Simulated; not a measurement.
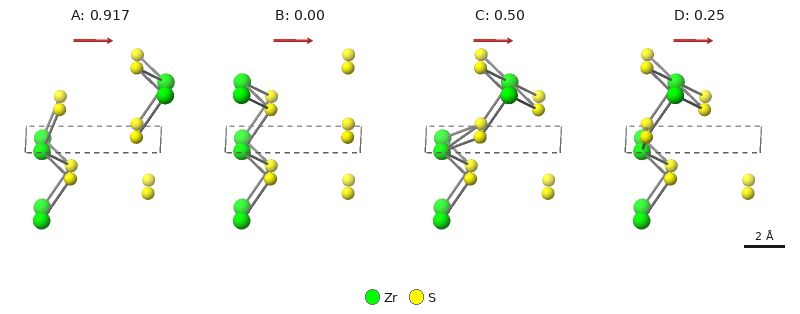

Energy scan for solid ZrS₂ (P-3m1), in which the crystal above a cut along the (1 0 0) plane of the conventional cell (between a plane of Zr below and one of S above, 1.06 Å apart) is slid rigidly by fractions of an in-plane lattice vector 6.76 Å long (a generalised stacking fault). One cut stands in each cell, which starts 12.8 Å high; nothing is relaxed, and the dashed outline marks the cut, the arrow on top the direction of slip. Style: ball-and-stick. Shown: the layers on both sides of the cut, from the side, nearly along the cut plane.

Theory: DFT PBE, scalar-relativistic, plane waves, PAW. Set-up: plane-wave cutoff 420 eV; k-point mesh 7 × 4 × 2; occupations gaussian; smearing width 0.05 eV; no spin polarisation. Energies (free energies at the smearing named) are counted from the relaxed crystal.

Q: Order these geometries by energy, lowest first.

A: Lowest first: B (the slip 0.00, 0 mJ/m²), A (the slip 0.917, 545 mJ/m²), C (the slip 0.50, 2289 mJ/m²), D (the slip 0.25, 2744 mJ/m²). Over the whole scan: the curve starts and ends at zero, since a full lattice vector restores the crystal. Its highest computed point is 2744 mJ/m² at slip 0.25, which the unstable stacking-fault energy of this rigid path equals or slightly exceeds. A local minimum shows at slip 0.5, which may mark a metastable fault. The path isn't symmetric about half-way. Relaxation across the fault would lower the values. The band gap on the mesh, 1.13 eV in the reference, closes at 0.417, 0.50, 0.583, 0.667, 0.75.

Limits of the set-up: without a dispersion correction the spacing of layers or molecules that only dispersion holds together is unreliable.

Timing: 12 of the runs behind this (PBE single point; inputs of 12 atoms) needed 13 to 25 s of wall time each (median 17 s), on 2 threads of Intel Xeon Platinum 8124M (Skylake/Cascade Lake). Launch command: `dft run input.yaml --threads 2 --pin off --max-ram 5120MiB --backend cpu --events-out ev --progress --plain --runs-dir out`. The hosts were shared, so the times are rough. The program was a development build.
